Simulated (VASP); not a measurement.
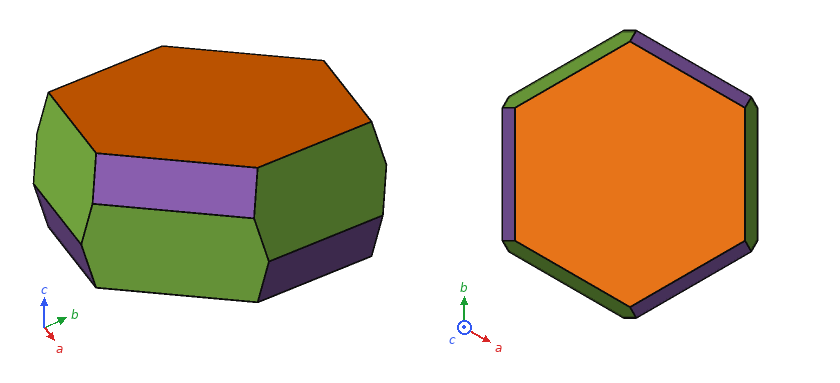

Two views of one computed crystal shape (BFDH rule; symmetry-equivalent faces share a colour; the right view looks down the c axis). A face and its opposite count as equivalent. Forms under 0.4 % of the area are left out.

**Which crystal system and Laue class does the shape show?**

Trigonal, Laue class -3m. A BFDH shape is always centrosymmetric and shows few forms, so it can't tell the point group within that class, and the other Laue class of the same system could look alike. It was computed for NaTaN2 in R-3m, with forms {003}, {101} and {012}.

Source: a cell listed in the Materials Project, as set up for an electronic-structure calculation.

Cost: the PBE single point behind this (4 atoms in its input) took 5.4 min of wall time on one MPI rank of Intel Xeon Platinum 8488C (Sapphire Rapids). The host was shared, so the time is rough.
